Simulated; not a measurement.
Consider Co.

```xyz
2
Lattice="2.4537 0.0000 0.0000 -1.2269 2.1250 0.0000 0.0000 0.0000 4.0084" Properties=species:S:1:pos:R:3 pbc="T T T"
Co    0.0000    1.4167    2.9668
Co    1.2269    0.7083    1.0416
```

Space group P-3m1; a cell that goes back to a database of computed crystals (as listed there, or changed since), not necessarily the ambient phase; not relaxed (largest force 0.6 eV/Å); computed pressure about −10 GPa in this cell; spin-polarised.

Method: Kohn-Sham DFT of a periodic cell, LDA, built-in PAW.

What will maps of the valence pseudo-density, electron localisation function and spin density show?

Co–Co (2.45 Å): ρ at the midpoint is about 0.38 e/Å³; the ELF is about 0.25 at the midpoint (no localised pair shows between them).
The largest spin moments sit on Co: +1.6 μB (×2) in one cell of 2 atoms: parallel main moments (a ferromagnetic arrangement) in this solution. The cell of the calculation (2 atoms) carries 3.1 μB of net spin moment.

Metal or insulator at this level of theory?

It is metallic or semimetallic at this level of theory: no gap opens.

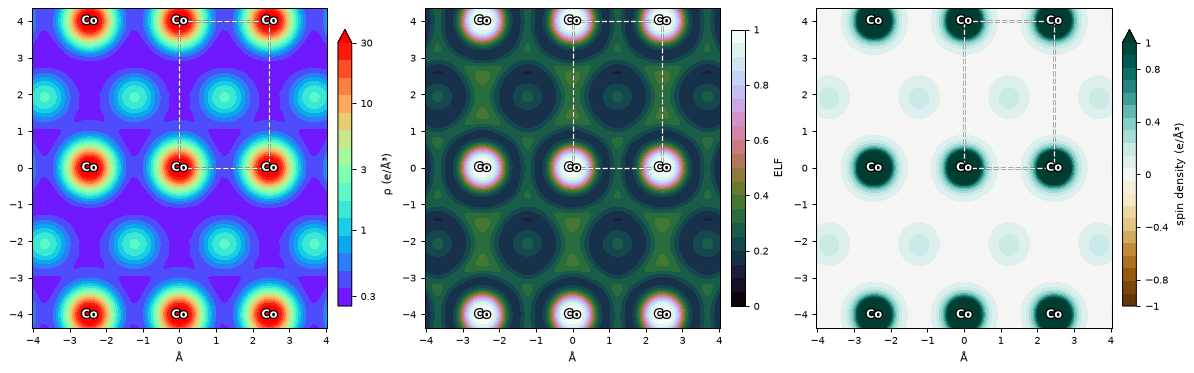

Computed valence pseudo-density, electron localisation function and spin density on the (100) plane of the conventional cell, in this order. Atoms just off the plane (Co, 0.7 Å away) can leave unmarked features too.

Cost: a run of the LDA single point behind this (2 atoms in its input) took 18 s on 2 threads of Intel Xeon at 2.5 GHz (Skylake/Cascade Lake), with a peak memory of 0.41 GiB. Launch command: `dft run input.yaml --threads 2 --pin off --max-ram 5632MiB --backend cpu --events-out ev --progress --plain --runs-dir out`. The host was shared, so the time is rough. The program was a development build.
